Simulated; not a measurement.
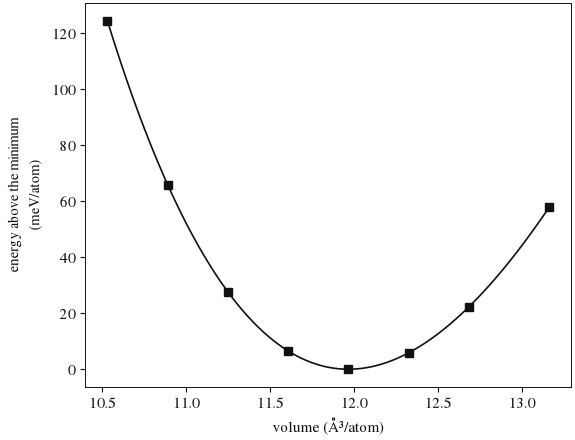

How it was computed, with an electronic-structure code: third-order Birch-Murnaghan fit to density functional energies at scaled volumes of the given relaxed cell, shape and atoms relaxed at each volume (as far as symmetry leaves them free); energies count from the fitted minimum; plane waves with PAW datasets, Γ-centred k mesh. Level: PBEsol, no spin polarisation.

- wave cutoff: 420 eV
- k mesh: 8×8×2
- occupations: Gaussian
- smearing width: 0.02 eV

Cell as given: a = 3.911 Å, b = 3.911 Å, c = 15.644 Å, α = 90.00°, β = 90.00°, γ = 90.00°; 20 atoms.

Figure. Energy above the minimum against volume for BaSr₃Ti₄O₁₂, space group P4/mmm (No. 123).

A third-order Birch–Murnaghan fit gives V0 = 11.97 Å³/atom, B0 = 184 GPa and B′ = 4.4. The energy above the minimum is 124.5 meV/atom at volume 10.531 Å³/atom and 57.9 meV/atom at 13.163 Å³/atom; the lowest computed point is at volume 11.967 Å³/atom (0.0 meV/atom), in a single well.

Timing: 8 of the runs behind this (inputs of 20 atoms) took 95 s to 3.6 min of wall time each (median 1.8 min), on 4 threads of Intel Xeon at 2.5 GHz (Skylake/Cascade Lake). The hosts were shared with other jobs. The program was a development build.
